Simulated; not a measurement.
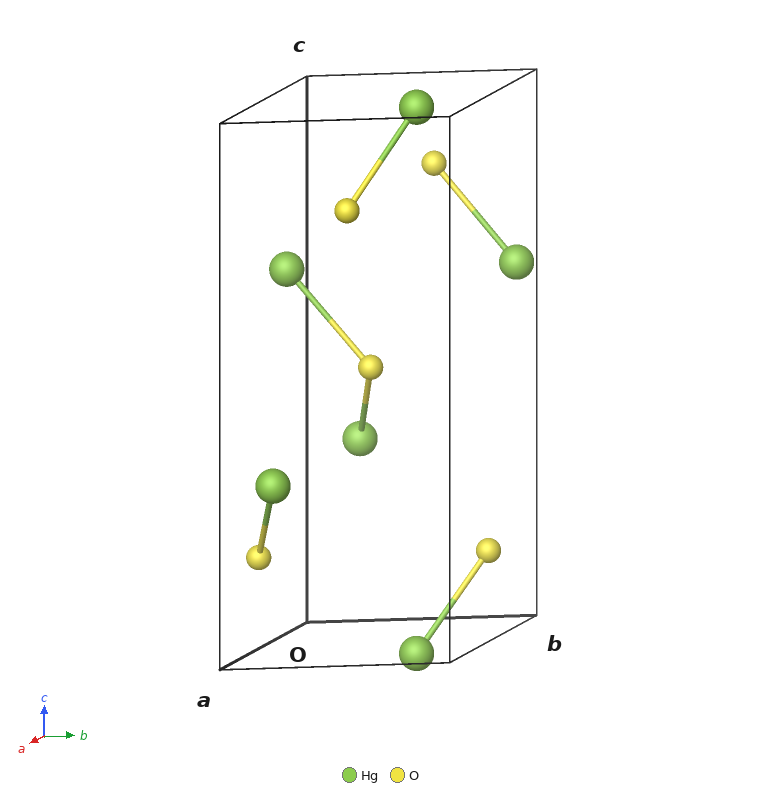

One unit cell is drawn above. Crystal: HgO, coordinates from a relaxation with the program, DFT PBE+D3(BJ), scalar-relativistic, plane waves, PAW. Geometry calculated from the standardised cell; symmetry tolerance 0.002 Å.

```
CELL_PARAMETERS angstrom
3.66314 0.00000 0.00000
-1.83157 3.17237 0.00000
0.00000 0.00000 8.84152
ATOMIC_POSITIONS crystal
Hg 0.76863 0.76863 0.00000
Hg 0.23137 0.00000 0.66667
Hg 0.00000 0.23137 0.33333
O 0.44656 0.44656 0.50000
O 0.55344 0.00000 0.16667
O 0.00000 0.55344 0.83333
```

What is its point group?

32 (D3), order 6, trigonal system: one threefold axis, three twofold axes.

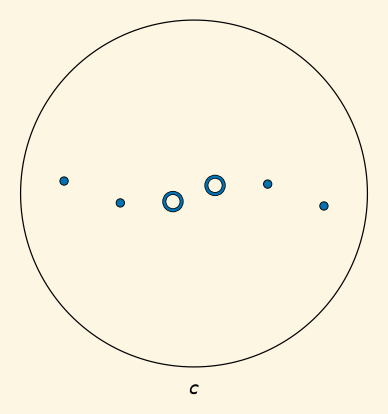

Stereographic projection: filled dots lie in the upper hemisphere, open rings in the lower. The poles are one general form. The b axis points at the viewer.

What does this class allow?

Class 32 is not centrosymmetric; not polar, but piezoelectricity is allowed; it has proper rotations alone, so the crystal is chiral. Its Laue class is -3m.

Cost: a run of the PBE+D3(BJ) cell relaxation behind this (6 atoms in its input) took 67 s of wall time on one thread of Intel Xeon 6975P-C (Granite Rapids), with a peak memory of 0.54 GiB. The host was shared, so the time is rough. The program was a development build.
